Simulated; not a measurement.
# TiRu: relaxation and set-up runs

The task: find the equilibrium structure of TiRu, then run the references that a scan would need.

Method: DFT r2SCAN, scalar-relativistic, plane waves, PAW.

## (1) Starting point

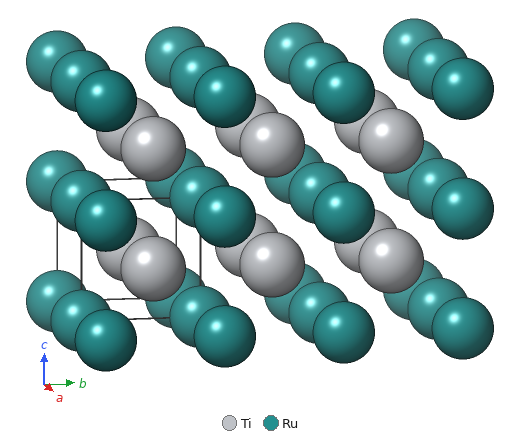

The starting structure, seen slightly off an axis (titanium light grey, ruthenium teal). 2×3×2 cells are drawn. Atoms on the faces are drawn again on the opposite ones.

As a file:

```xyz
2
Lattice="3.0670 0.0000 0.0000 0.0000 3.0670 0.0000 0.0000 0.0000 3.0670" Properties=species:S:1:pos:R:3 pbc="T T T"
Ti    1.5335    1.5335    1.5335
Ru    0.0000    0.0000    0.0000
```

Source of the structure: the Crystallography Open Database.

## (2) A first look at the start

Input file input.yaml:

```yaml
crystal:
  lattice:
    - [3.067, 0.0, 0.0]
    - [0.0, 3.067, 0.0]
    - [0.0, 0.0, 3.067]
  atoms:
    - { symbol: Ti, position: [0.5, 0.5, 0.5] }
    - { symbol: Ru, position: [0.0, 0.0, 0.0] }
basis:
  ecutwfc: 520.0
kpoints:
  mp_grid: { grid: [6, 6, 6] }
hamiltonian:
  xc: r2scan
scf:
  occupations: { method: gaussian, width: 0.1 }
output:
  forces: true
  stress: true
  eigenvalues: true
```

The run is started by

```sh
dft run input.yaml --threads 1 --pin off --max-ram 2048MiB --backend cpu --events-out ev --progress --plain --runs-dir out
```

Log, cut to the lines that bear on the results:

```text
[...]
SCF converged after 9 iterations
Free energy (F): -8396.743732 eV
[...]
E sigma→0 (E₀):  -8396.741070 eV
Entropy (-TS):   -0.005325 eV (-2.663 meV/atom)
Fermi energy:    19.411896 eV
[...]
--- Forces (eV/Å), atoms counted from 1 ---
  atom   1  Ti     0.00000000    -0.00000000     0.00000000
  atom   2  Ru    -0.00000000     0.00000000     0.00000000
[...]
--- Stress (GPa, compression-positive) ---
        0.092916       0.000000       0.000000
        0.000000       0.092916       0.000000
        0.000000       0.000000       0.092916
  P = ⅓ Tr σ = 0.0929 GPa (0.929 kbar)
--- Band table (eV; the first three rows and the last of 20) ---
  k-point 0: bands = ["-55.6428", "-40.3073", "-24.8030", "-24.8030", "-24.8030", "-15.3663", "-15.3663", "-15.3663", "11.6136", "14.1126", "14.1126", "17.6319", "17.6319", "17.6319", "20.9683", "20.9683", "22.6181", "22.6181"]
[...]
```

Run time: 1.9 s. Hardware: 1 thread of Intel Xeon Platinum 8488C (Sapphire Rapids), shared host; peak memory 0.42 GiB.

Read-out: pressure 0.1 GPa, largest force 0.00 eV/Å, gap on this mesh none (metal). By this gap the next run takes a mesh of 14×14×14.

## (3) The relaxation

Changes to input.yaml since step 2:

```diff
@@ -11,3 +11,3 @@
 kpoints:
-  mp_grid: { grid: [6, 6, 6] }
+  mp_grid: { grid: [14, 14, 14] }
 hamiltonian:
@@ -20 +20,6 @@
   eigenvalues: true
+relax:
+  adjacent_minimum: "off"
+  f_tol: 0.005
+  max_steps: 80
+  cell: { stress_tol: 0.05 }
```

The run is started by

```sh
dft run input.yaml --threads 1 --pin off --max-ram 2048MiB --backend cpu --events-out ev --progress --plain --runs-dir out
```

Log, cut to the lines that bear on the results:

```text
Warning: RAYON_NUM_THREADS=1 ignored (pool sized by the plan → 1); use --threads N
[...]
Pseudopotentials: kind: paw
Pseudopotential: Ti, paw, valence charge 12, recommended cutoff 500 eV (meta_gga), Ti.paw
Pseudopotential: Ru, paw, valence charge 16, recommended cutoff 500 eV (meta_gga), Ru.paw
Functional definition: r2SCAN
[...]
Crystal: 2 atoms, lattice volume = 28.850 Å³
Basis set: ecut = 520 eV, 751 PW (Γ), exchange–correlation on 96×96×96 points (64 copies of the dense FFT grid, shifted against one another)
Bands: 18, of which v1, the nominal top of the filled ones, is band 14 counted from 1 (13 counted from 0)
Symmetry: 48 space group operations
Space group: Pm-3m (ITA 221), of the structure as read, at distance tolerance 3.1e-5 Å
k-points: 120 of 2744
[...]
--- Stress (GPa, compression-positive) ---
       -0.001452       0.000000      -0.000000
        0.000000      -0.001452      -0.000000
       -0.000000      -0.000000      -0.001452
  P = ⅓ Tr σ = -0.0015 GPa (-0.015 kbar)
--- Band table (eV; the first three rows and the last of 120) ---
  k-point 0: bands = ["-55.5682", "-40.3075", "-24.7326", "-24.7326", "-24.7326", "-15.3663", "-15.3663", "-15.3663", "11.6332", "14.1401", "14.1401", "17.6766", "17.6766", "17.6766", "20.9897", "20.9897", "22.6346", "22.6346"]
[...]
--- Relaxed structure (3 steps of the walk, 3 accepted, 1 SCFs on fresh bases) ---
  F+E_penalty+E_count = -8396.77171122 eV   max|allowed force component| = 4.404e-30 eV/Å   (the final SCF, on the basis selected at the relaxed cell)
  cell:  # Å, volume = 28.8262 Å³
    - [3.066167797356771, -1.1234591342258874e-34, -1.6049416203226965e-35]
    - [-8.024708101613483e-35, 3.066167797356771, 0.0]
    - [1.6049416203226965e-35, 0.0, 3.066167797356771]
  atoms:
    - { symbol: Ti, position: [0.5, 0.5, 0.5] }
    - { symbol: Ru, position: [-1.1242636983891182e-37, 6.132347444011937e-38, -3.066173722452155e-38] }
```

It took 29 s on 1 thread of Intel Xeon Platinum 8488C (Sapphire Rapids), shared host; peak memory 0.51 GiB.

The steps of the relaxation:

| step | energy from step 1 (eV/cell) | largest force component (eV/Å) | pressure (GPa) | volume (Å³) |
| --- | --- | --- | --- | --- |
| 1 | 0.0000 | 0.0000 | -0.19 | 28.85 |
| 2 | 0.0000 | 0.0000 | 0.16 | 28.81 |
| 3 | 0.0000 | 0.0000 | 0.00 | 28.83 |
| 4 | 0.0000 | 0.0000 | 0.00 | 28.83 |

Step 1 is the start. Step 4 repeats the geometry before it on a plane-wave basis chosen anew for that cell, so its energy need not be comparable with the rows above.

|  | before | after | change |
| --- | --- | --- | --- |
| a (Å) | 3.067 | 3.066 | 0.0 % |
| b (Å) | 3.067 | 3.066 | 0.0 % |
| c (Å) | 3.067 | 3.066 | 0.0 % |
| volume (Å³/atom) | 14.42 | 14.41 | -0.1 % |
| shortest distance (Å) | 2.656 | 2.655 | 0.0 % |
| space group (0.01 Å) | Pm-3m | Pm-3m | same |

The run keeps the 48 symmetry operations of the start, so it could not have lowered the symmetry.

## (4) Reference cell

Input file input.yaml:

```yaml
crystal:
  lattice:
    - [3.0661677974, 0.0, 0.0]
    - [0.0, 3.0661677974, 0.0]
    - [0.0, 0.0, 3.0661677974]
  atoms:
    - { symbol: Ti, position: [0.5, 0.5, 0.5] }
    - { symbol: Ru, position: [0.0, 0.0, 0.0] }
basis:
  ecutwfc: 520.0
kpoints:
  mp_grid: { grid: [14, 14, 14] }
hamiltonian:
  xc: r2scan
scf:
  occupations: { method: gaussian, width: 0.15 }
output:
  forces: true
  stress: true
  eigenvalues: true
  write_density: true
  write_potential: true
  elf: true
  volumetric_format: npy
```

The run is started by

```sh
dft run input.yaml --threads 1 --pin off --max-ram 2048MiB --backend cpu --events-out ev --progress --plain --runs-dir out
```

Log, cut to the lines that bear on the results:

```text
[...]
SCF converged after 7 iterations
Free energy (F): -8396.773308 eV
[...]
E sigma→0 (E₀):  -8396.770549 eV
Entropy (-TS):   -0.005518 eV (-2.759 meV/atom)
Fermi energy:    19.328921 eV
[...]
--- Forces (eV/Å), atoms counted from 1 ---
  atom   1  Ti     0.00000000    -0.00000000    -0.00000000
  atom   2  Ru    -0.00000000     0.00000000     0.00000000
[...]
--- Stress (GPa, compression-positive) ---
        0.017048       0.000000       0.000000
        0.000000       0.017048       0.000000
        0.000000       0.000000       0.017048
  P = ⅓ Tr σ = 0.0170 GPa (0.170 kbar)
--- Band table (eV; the first three rows and the last of 120) ---
  k-point 0: bands = ["-55.5685", "-40.3075", "-24.7329", "-24.7329", "-24.7329", "-15.3664", "-15.3664", "-15.3664", "11.6332", "14.1401", "14.1401", "17.6764", "17.6764", "17.6764", "20.9897", "20.9897", "22.6345", "22.6345"]
[...]
```

Wall time 9.7 s (1 thread of Intel Xeon Platinum 8488C (Sapphire Rapids), shared host); peak memory 0.47 GiB.

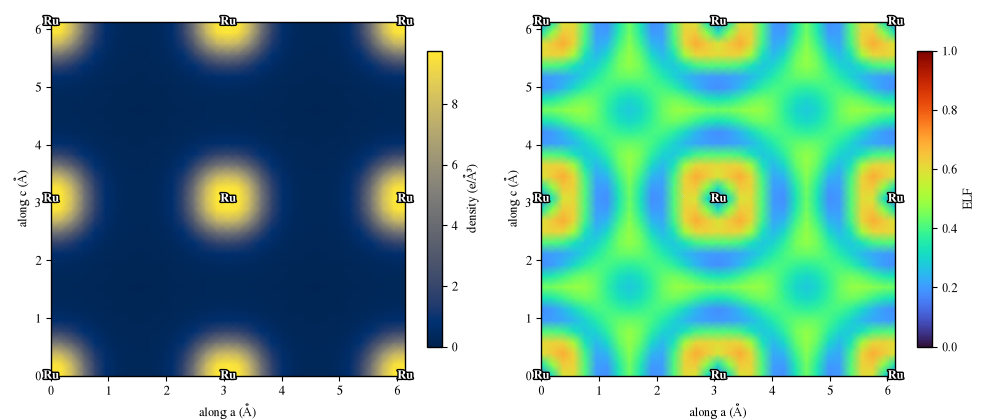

Density (left) and ELF (right) in a lattice plane of the grid's cell (edges 3.07 and 3.07 Å, at 0.000 of the third edge), which holds Ru. Only atoms in the plane are labelled. Both are smooth fields of the valence electrons: close to the nuclei they are not physical.

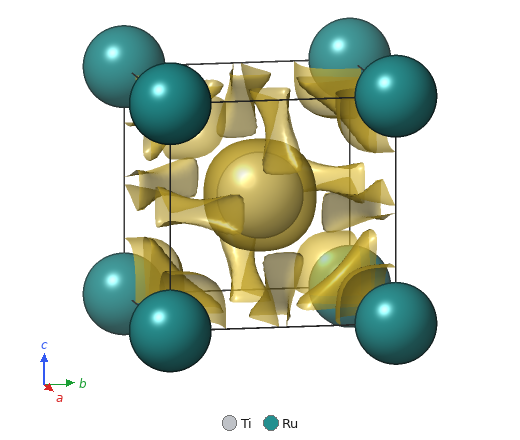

Surface of ELF = 0.42, drawn in one cell.

Maxima of ELF outside the ion cores: 0.48 between the atoms, 1.6 Å from Ru.

## (5) The zero of the map

Changes to input.yaml since step 4:

```diff
@@ -11,3 +11,3 @@
 kpoints:
-  mp_grid: { grid: [14, 14, 14] }
+  mp_grid: { grid: [16, 16, 16] }
 hamiltonian:
@@ -20,5 +20 @@
   eigenvalues: true
-  write_density: true
-  write_potential: true
-  elf: true
-  volumetric_format: npy
```

The run is started by

```sh
dft run input.yaml --threads 1 --pin off --max-ram 2048MiB --backend cpu --events-out ev --progress --plain --runs-dir out
```

Log, cut to the lines that bear on the results:

```text
Warning: RAYON_NUM_THREADS=1 ignored (pool sized by the plan → 1); use --threads N
[...]
Pseudopotentials: kind: paw
Pseudopotential: Ti, paw, valence charge 12, recommended cutoff 500 eV (meta_gga), Ti.paw
Pseudopotential: Ru, paw, valence charge 16, recommended cutoff 500 eV (meta_gga), Ru.paw
Functional definition: r2SCAN
[...]
Crystal: 2 atoms, lattice volume = 28.826 Å³
Basis set: ecut = 520 eV, 751 PW (Γ), exchange–correlation on 96×96×96 points (64 copies of the dense FFT grid, shifted against one another)
Bands: 18, of which v1, the nominal top of the filled ones, is band 14 counted from 1 (13 counted from 0)
Symmetry: 48 space group operations
Space group: Pm-3m (ITA 221), of the structure as read, at distance tolerance 3.1e-5 Å
k-points: 165 of 4096
[...]
the search or the solves at the SCF's close seem to have found levels that the self-consistency loop had missed (the run counts 3). By its estimate they hold under 1e-12 electrons; where the run keeps them, the occupations were computed again with them
[...]
SCF converged after 7 iterations
Free energy (F): -8396.772945 eV
[...]
E sigma→0 (E₀):  -8396.770151 eV
Entropy (-TS):   -0.005588 eV (-2.794 meV/atom)
Fermi energy:    19.299310 eV
[...]
--- Forces (eV/Å), atoms counted from 1 ---
  atom   1  Ti     0.00000000    -0.00000000    -0.00000000
  atom   2  Ru    -0.00000000    -0.00000000    -0.00000000
[...]
--- Stress (GPa, compression-positive) ---
        0.050667       0.000000       0.000000
        0.000000       0.050667       0.000000
        0.000000       0.000000       0.050667
  P = ⅓ Tr σ = 0.0507 GPa (0.507 kbar)
--- Band table (eV; the first three rows and the last of 165) ---
  k-point 0: bands = ["-55.5710", "-40.3080", "-24.7352", "-24.7352", "-24.7352", "-15.3668", "-15.3668", "-15.3668", "11.6329", "14.1396", "14.1396", "17.6749", "17.6749", "17.6749", "20.9894", "20.9894", "22.6337", "22.6337"]
[...]
```

Wall time 14 s (1 thread of Intel Xeon Platinum 8488C (Sapphire Rapids), shared host); peak memory 0.51 GiB.

## (6) Changed: xc pbesol

Changes to input.yaml since step 5:

```diff
@@ -13,3 +13,3 @@
 hamiltonian:
-  xc: r2scan
+  xc: pbesol
 scf:
@@ -18,3 +18,3 @@
   forces: true
+  eigenvalues: true
   stress: true
-  eigenvalues: true
```

The run is started by

```sh
dft run input.yaml --threads 1 --pin off --max-ram 2048MiB --backend cpu --events-out ev --progress --plain --runs-dir out
```

Log, cut to the lines that bear on the results:

```text
Warning: RAYON_NUM_THREADS=1 ignored (pool sized by the plan → 1); use --threads N
[...]
Pseudopotentials: kind: paw
Pseudopotential: Ti, paw, valence charge 12, recommended cutoff 420 eV (normal), Ti.paw
Pseudopotential: Ru, paw, valence charge 16, recommended cutoff 420 eV (normal), Ru.paw
Functional definition: PBEsol
[...]
Crystal: 2 atoms, lattice volume = 28.826 Å³
Basis set: ecut = 520 eV, 751 PW (Γ), exchange–correlation on 48×48×48 points (8 copies of the dense FFT grid, shifted against one another)
Bands: 18, of which v1, the nominal top of the filled ones, is band 14 counted from 1 (13 counted from 0)
Symmetry: 48 space group operations
Space group: Pm-3m (ITA 221), of the structure as read, at distance tolerance 3.1e-5 Å
k-points: 165 of 4096
[...]
SCF iter   1: F=—  HF=-8291.914588 eV  |F-HF|=—  |Δ(HF+E_count)|=         —  Δρ=9.44e-3  dr2=3.31e-2  ethr=1.77e-3  ⟨swp⟩=4.6  Hψ=11833  notcnv=0
[...]
the search or the solves at the SCF's close seem to have found levels that the self-consistency loop had missed (the run counts 1). By its estimate they hold under 1e-12 electrons; where the run keeps them, the occupations were computed again with them
[...]
SCF converged after 6 iterations
Free energy (F): -8291.908847 eV
[...]
E sigma→0 (E₀):  -8291.905593 eV
Entropy (-TS):   -0.006508 eV (-3.254 meV/atom)
Fermi energy:    19.181792 eV
[...]
--- Forces (eV/Å), atoms counted from 1 ---
  atom   1  Ti     0.00000000    -0.00000000     0.00000000
  atom   2  Ru    -0.00000000    -0.00000000    -0.00000000
[...]
--- Stress (GPa, compression-positive) ---
       -4.471322      -0.000000       0.000000
       -0.000000      -4.471322       0.000000
        0.000000       0.000000      -4.471322
  P = ⅓ Tr σ = -4.4713 GPa (-44.713 kbar)
--- Band table (eV; the first three rows and the last of 165) ---
  k-point 0: bands = ["-53.4257", "-37.7007", "-23.3952", "-23.3952", "-23.3952", "-13.9366", "-13.9366", "-13.9366", "11.9329", "14.2095", "14.2095", "17.6895", "17.6895", "17.6895", "20.6972", "20.6972", "22.4468", "22.4468"]
[...]
```

Run time: 6.5 s. Hardware: 1 thread of Intel Xeon Platinum 8488C (Sapphire Rapids), shared host; peak memory 0.42 GiB.

| run | ending | energy change | pressure (GPa) | gap (eV) | force (eV/Å) | cycles | time |
| --- | --- | --- | --- | --- | --- | --- | --- |
| step 5 | converged | - | 0.1 | 0.00 | 0.00 | 7 | 14 s |
| variant | converged | not comparable | -4.5 | 0.00 | 0.00 | 6 | 6.5 s |

After a change of functional the difference of the totals has no physical meaning; the pressure goes from 0.1 to -4.5 GPa. At this fixed cell a lower pressure means that this functional prefers a smaller volume than the reference. Cost: 6 SCF cycles against 7, 6.5 s against 14 s.

## (7) Summary of results

| quantity | value |
| --- | --- |
| relaxed cell | a = 3.066 Å, b = 3.066 Å, c = 3.066 Å, α = 90.00°, β = 90.00°, γ = 90.00° |
| space group (0.01 Å) | Pm-3m (No. 221) |
| volume | 14.41 Å³/atom |
| gap on the mesh | none (metal) |
| step 6, run with xc pbesol (against step 5) | converged; the pressure goes from 0.1 to -4.5 GPa |

Relaxation left the volume within 0.5 % of the start.
